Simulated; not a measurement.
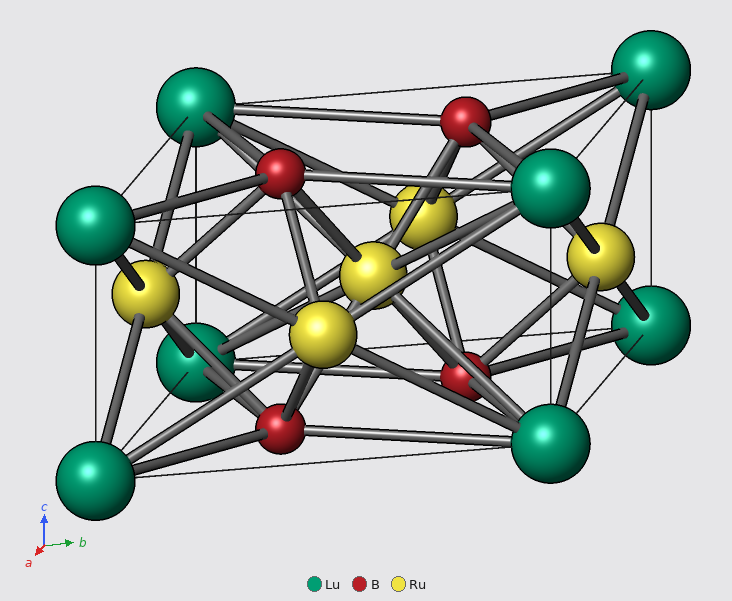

Crystal structure, ball-and-stick style, seen slightly off an axis. One conventional unit cell is framed, with atoms on its boundary repeated.

LuB2Ru3, CeCo₃B₂ type, space group P6/mmm (No. 191), a = 5.472 Å, b = 5.472 Å, c = 3.019 Å, α = 90.00°, β = 90.00°, γ = 120.00°. Starting structure: a structure as deposited in the Crystallography Open Database. Earlier steps of the study may have refined or changed the cell and positions. It was the input of a calculation with the program.

This one geometry was computed with an electronic-structure code (DFT, plane waves, PAW) at four levels of theory: r2SCAN, PBE with spin-orbit coupling, LDA and PBEsol.

### Which level gives the highest pressure at this volume, and what does that say about its equilibrium volume?

Highest: PBE with spin-orbit coupling (-0.1 GPa), which points to the largest equilibrium volume. Lowest, with the smallest volume: LDA (-12.0 GPa). Levels within 0.5 GPa of each other can't be told apart.

### How does the band gap change with the level of theory?

All levels give a metal.

### Collect the results in a table.

| level | cutoff (eV) | k-mesh of the run's cell | gap (eV) | pressure (GPa) |
| --- | --- | --- | --- | --- |
| r2SCAN | 500 | 6×6×10 | metal | -3.6 |
| PBE with spin-orbit coupling | 420 | 6×6×10 | metal | -0.1 |
| LDA | 420 | 6×6×10 | metal | -12.0 |
| PBEsol | 420 | 6×6×10 | metal | -6.9 |

Gaps are taken on the k-mesh or band path of each run.

Wall-clock times with 6 atoms in the input: LDA single point, 3.9 s; PBEsol single point, 4.1 s; r2SCAN single point, 9.7 s; PBE single point with spin-orbit coupling, 40 s. They ran on 4 threads of Arm Neoverse V1. Launch command: `dft run input.yaml --threads 4 --pin off --max-ram 8192MiB --backend cpu --events-out ev --progress --plain --runs-dir out`. This isn't a like-for-like benchmark. The hosts were shared with other jobs. The program was a development build.
